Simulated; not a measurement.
The coordinates of a crystal:

```
Ge Sb Te
1.0
    13.67827    0.00000    0.00000
     0.00000    6.13201    0.00000
    -6.83098    0.00000    6.84761
Ge Sb Te
4 4 10
Direct
  0.99734 0.50000 0.01104
  0.78429 0.50000 0.18783
  0.49734 0.00000 0.01104
  0.28429 0.00000 0.18783
  0.11187 0.00000 0.41735
  0.90171 0.00000 0.58787
  0.61187 0.50000 0.41735
  0.40171 0.50000 0.58787
  0.89996 0.50000 0.59712
  0.20652 0.00000 0.80980
  0.50832 0.50000 0.00643
  0.79529 0.00000 0.19611
  0.09470 0.50000 0.38643
  0.39996 0.00000 0.59712
  0.70652 0.50000 0.80980
  0.00832 0.00000 0.00643
  0.29529 0.50000 0.19611
  0.59470 0.00000 0.38643
```

Question: Describe what this structure looks like.

Answer: The structure is one of Ge$_{2}$Sb$_{2}$Te$_{5}$. The symmetry is that of Cm (No. 8), on a base-centred monoclinic lattice. The cell comprises 2 formula units: 4 Ge, 4 Sb, 10 Te. About every Ge there are six Te in a distorted octahedral arrangement at 2.82 to 3.20 Å. Around each Sb lie six Te in a distorted octahedral arrangement at 2.95 to 3.20 Å. Taking every contact within bonding distance, one finds Te 4 to 5 (mean 4.8). The bonds build a three-dimensional framework.

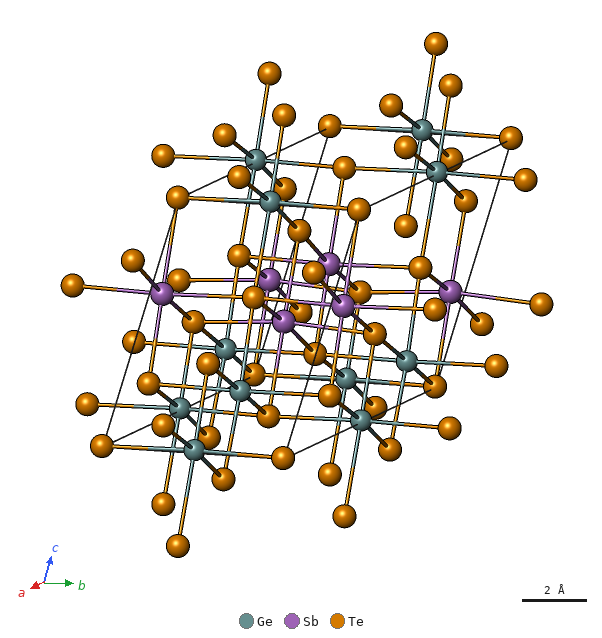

Structure drawing (ball-and-stick), viewed slightly off an axis. The wireframe shows the conventional unit cell. A few atoms beyond the faces are included.

It goes back to a structure listed in the Materials Project. Earlier steps of the study may have refined or changed the cell and positions. It was set up as input for a calculation with the program.
